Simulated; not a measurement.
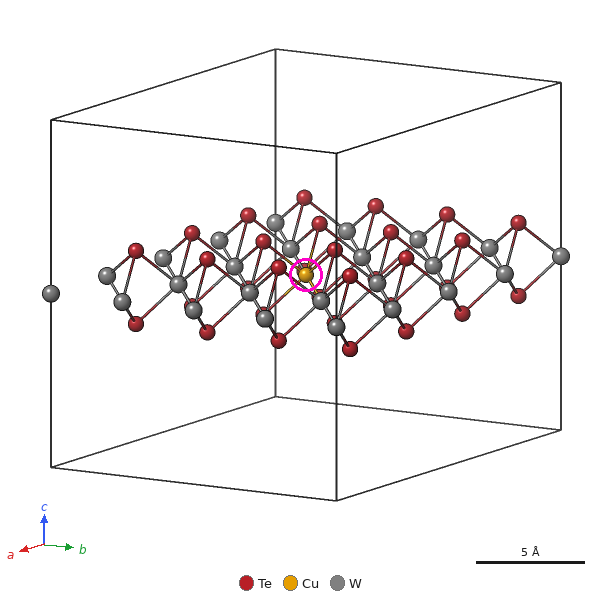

Shown here is a ball-and-stick view of the crystal, taken from a general direction. The lines enclose the supercell; boundary atoms appear with their images. The host is Te$_{2}$W, in a cell of 48 sites, and the cell is neutral. A ring marks the defect's site.

> Where does the cell differ from the host, and how?

Copper on a tungsten site (a substitutional impurity). It is bonded to six Te in a trigonal prismatic arrangement at about 2.7 Å. Some metal-metal contacts may not be counted.

Its origin is a structure listed in the Materials Project, repeated into a supercell with a point defect put in. Earlier steps of the study, as a rule a relaxation of our own, may have changed the cell and positions, so they can lie some per cent off the listed ones. It was set up as input for a calculation with the program.

The PBE+D3(BJ) relaxation behind this (48 atoms in its input) was stopped at its time limit after 22 min of wall time on 4 threads of Intel Xeon at 2.7 GHz, with a peak memory of 9.4 GiB. The machine was shared with other jobs. The program was a development build.
